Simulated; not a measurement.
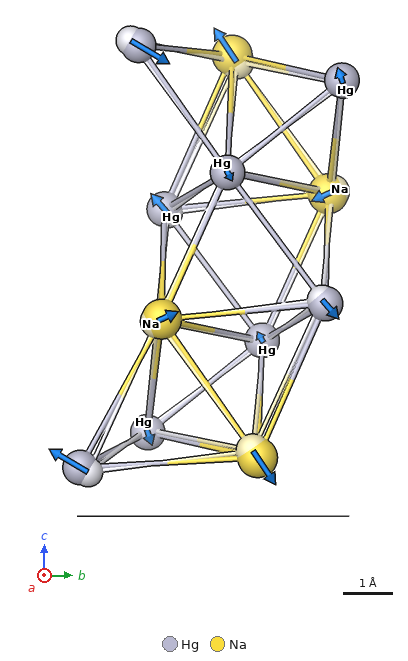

This is a relaxation of a slab of composition NaHg2 (cut from the P6/mmm phase). The starting structure is drawn faded, the final one solid; blue arrows show the displacements, 5 times their true length.

A ball-and-stick model of the cell of the calculation, outlined in the plane, without the vacuum, seen along the a axis.

The slab is the (1 0 1) face of NaHg2.

Method: DFT PBE, scalar-relativistic, plane waves, PAW. (plane-wave cutoff 420 eV; k-point mesh 8 × 6 × 1; occupations gaussian; smearing width 0.1 eV; no spin polarisation; dipole correction; atoms relaxed in a fixed cell; force threshold 0.02 eV/Å; at most 60 steps)

**What happened in the run?**

Over 4 geometry steps the energy falls by 73.2 meV per cell of the calculation. Largest force component: 0.19 eV/Å at the start, 0.0035 eV/Å at the end. The largest moves relative to the layer's centre, 0.19 Å, are those of Hg atoms. Largest moves by element: Hg 0.19 Å, Na 0.17 Å. The cell doesn't change. Near-neighbour distances that change, for instance: Hg–Na 3.420 → 3.659 Å, Hg–Na 3.420 → 3.233 Å, Na–Na 3.315 → 3.470 Å, Hg–Na 3.420 → 3.543 Å. Bond angles that change, for instance: Hg–Hg–Na 151.0° → 160.8°, Na–Hg–Na 98.5° → 106.5°, Na–Hg–Na 98.5° → 103.4°. Cost: 5.2 min on 4 threads of Arm Neoverse V2, with other jobs on the host, peak memory 2.7 GiB.
